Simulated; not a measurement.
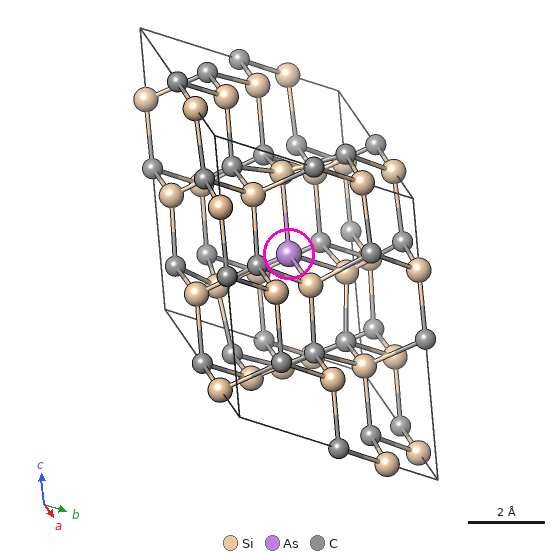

Structure drawing (ball-and-stick), viewed from a general direction. The frame is the supercell; atoms at its boundary are shown with their periodic copies. The host is SiC, in a cell of 32 sites, and the cell carries a charge of +1. A ring marks the defect's site.

### Spot the defect.

Arsenic on a carbon site (a substitutional impurity). It is bonded to four Si in a tetrahedral arrangement at about 2.2 Å.

The atoms were relaxed in the host's cell with DFT PBEsol, scalar-relativistic, plane waves, PAW.

A run of the PBEsol relaxation behind this (32 atoms in its input) took 5.2 s (wall time) on 8 threads of AMD EPYC 7B13 (Zen 3), with a peak memory of 0.78 GiB. The machine was shared, and the program was a development build.
